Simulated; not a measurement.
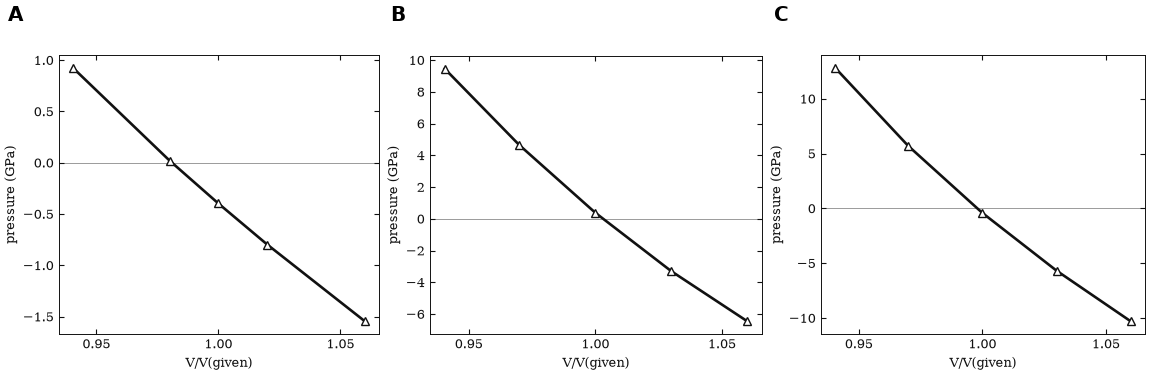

Each panel shows the pressure against V/V(given) for one of these solids: La, Fm-3m (No. 225), 37.7 Å³/atom; LaN, Fm-3m (No. 225), 18.6 Å³/atom; V, Im-3m (No. 229), 13.3 Å³/atom.

Method: periodic Kohn-Sham DFT of a crystal at fixed atoms, scaled to the stated factor times the given cell; pressure positive in compression, energy less spherical unpolarised free atoms. Level: r2SCAN.

**Match the panels to the solids.**

A is La (pressure from −1.545 GPa to 0.923 GPa); B is LaN (pressure from −6.5 GPa to 9.5 GPa); C is V (pressure from −10.3 GPa to 12.8 GPa).

For La, limits of the calculation: no spin-orbit coupling on heavy atoms.

For LaN, limits of the calculation: no spin-orbit coupling on heavy atoms; small gap, it may come from the mesh.

Run times: 15 timed runs behind this took 9.4 to 20 s of wall time each (median 11 s), on one thread (processor not recorded). The program was a development build.
